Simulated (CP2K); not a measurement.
# Energy of Li along an even scaling of the cell

System: Li (Im-3m, 1 atom in the cell).
Method: Kohn-Sham DFT of a periodic cell, PBE, GTH-PBE with UZH-TZVP basis, no spin polarisation (CP2K 2026.2).

The 6 runs differ only in the geometry, by an even scaling of the cell at fixed fractional positions. The structure derives from an entry of the Crystallography Open Database.

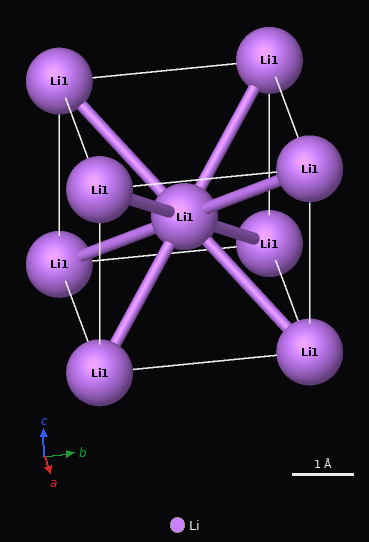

Figure 1. The structure of run 4 (ball-and-stick view of the cell 2 times as large as that of the calculation, set on its symmetry axes, seen at an oblique angle; atoms are numbered from 1 in the order of the input). An atom can appear more than once, as a periodic image.

### Input of run 4
```
&GLOBAL
  PROJECT li_eos
  RUN_TYPE ENERGY_FORCE
  PRINT_LEVEL LOW
&END GLOBAL
&FORCE_EVAL
  METHOD QS
  STRESS_TENSOR ANALYTICAL
  &DFT
    BASIS_SET_FILE_NAME BASIS_MOLOPT_UZH
    POTENTIAL_FILE_NAME POTENTIAL_UZH
    WFN_RESTART_FILE_NAME previous-RESTART.kp
    &MGRID
      CUTOFF 600
      REL_CUTOFF 60
      NGRIDS 5
    &END MGRID
    &QS
      METHOD GPW
      EPS_DEFAULT 1.0E-9
    &END QS
    &KPOINTS
      SCHEME MONKHORST-PACK 11 11 11
      GAMMA_CENTERED T
      SYMMETRY T
      SYMMETRY_BACKEND SPGLIB
    &END KPOINTS
    &SCF
      SCF_GUESS RESTART
      EPS_SCF 1.0E-6
      MAX_SCF 100
      ADDED_MOS 5
      CHOLESKY OFF
      EPS_EIGVAL 1.0E-7
      &DIAGONALIZATION ON
        ALGORITHM STANDARD
      &END DIAGONALIZATION
      &MIXING ON
        METHOD BROYDEN_MIXING
        ALPHA 0.4
        BETA 1.5
        NBUFFER 8
      &END MIXING
      &SMEAR ON
        METHOD FERMI_DIRAC
        ELECTRONIC_TEMPERATURE [K] 580.226
      &END SMEAR
    &END SCF
    &XC
      &XC_FUNCTIONAL
        &GGA_X_PBE
        &END GGA_X_PBE
        &GGA_C_PBE
        &END GGA_C_PBE
      &END XC_FUNCTIONAL
    &END XC
    &PRINT
      &KPOINTS ON
      &END KPOINTS
      &MULLIKEN ON
      &END MULLIKEN
      &MO ON
        ENERGIES T
        OCCUPATION_NUMBERS T
        &EACH
          QS_SCF 0
        &END EACH
        ADD_LAST NUMERIC
      &END MO
    &END PRINT
  &END DFT
  &SUBSYS
    &CELL
      ABC 3.0592703106 3.0592703105 3.0592703106
      ALPHA_BETA_GAMMA 109.4712206339 109.4712206348 109.4712206350
      PERIODIC XYZ
    &END CELL
    &COORD
      SCALED
      Li  0.0000000000 0.0000000000 0.0000000000
    &END COORD
    &KIND Li
      BASIS_SET TZVP-MOLOPT-PBE-GTH-q3
      POTENTIAL GTH-PBE-q3
    &END KIND
    &PRINT
      &ATOMIC_COORDINATES ON
      &END ATOMIC_COORDINATES
      &CELL ON
      &END CELL
    &END PRINT
  &END SUBSYS
  &PRINT
    &FORCES ON
    &END FORCES
    &STRESS_TENSOR ON
    &END STRESS_TENSOR
  &END PRINT
&END FORCE_EVAL
```

Command:
```bash
OMP_NUM_THREADS=1 cp2k.psmp -i li_eos.inp -o li_eos.out
```

Run 2 has the same physical settings and fractional positions; its lattice vectors (Å) are:
```
   2.998068    0.000000    0.000000
  -0.999356    2.826606    0.000000
  -0.999356   -1.413303    2.447913
```

### Results, with one run withheld

```csv
run,volume per atom (Å³),"free energy per atom, from the lowest run given (meV)",pressure (GPa)
1,20.312,0.00,−0.01
2,20.744,?,?
3,21.177,1.52,−0.55
4,22.041,5.75,−1.00
5,22.473,8.72,−1.20
6,22.905,12.19,−1.38
```

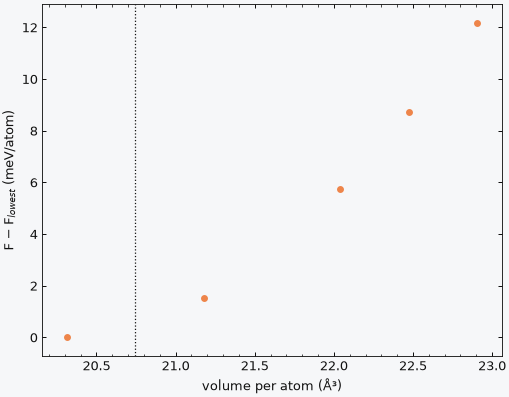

Figure 2. Free energy per atom of the runs given; the dotted line marks run 2.

Estimate the energy of run 2 from the others.

A cubic polynomial in V^(−2/3) (the Birch–Murnaghan form), fitted to the 5 runs given, misses them by under 0.01 meV per atom. With x = V^(−2/3) − 0.12835 Å⁻², it reads F = 4.0411 − 1363.2 x + 1.1542e+05 x² − 77460 x³ (meV per atom). At run 2 it gives 0.38 meV per atom, and the run itself gives 0.38. The slope of the fit gives a pressure −dF/dV of −0.29 GPa there, and the run prints −0.29 GPa. The fit has its minimum at 20.320 Å³ per atom, where V d²F/dV² gives 14.4 GPa: the bulk modulus at this level, since symmetry fixes the shape and the positions.

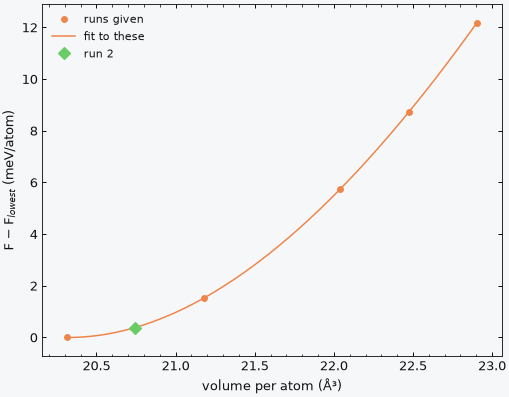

Figure 3. The fit and the withheld run.

### Some lines of the output (run 2)
```
[...]
 CELL| Volume [angstrom^3]:                                            20.744488
 CELL_REF| Volume [angstrom^3]:                                        20.744488
                        Smear method:                                FERMI_DIRAC
  Step     Update method      Time    Convergence         Total energy    Change
  Fermi energy:                                                 0.01113246283669
  Total energy:                                                -7.47220115279616
  Total energy (extrapolated to T->0):                         -7.47213601998932
 MO| E(Fermi):            0.011132 a.u.          0.302930 eV
```

Run times: 6 timed runs behind this (PBE single point) took 7.1 to 9.7 s of wall time each (median 7.5 s), on one thread of Arm Neoverse V2. The hosts were shared with other jobs, which can slow a run.
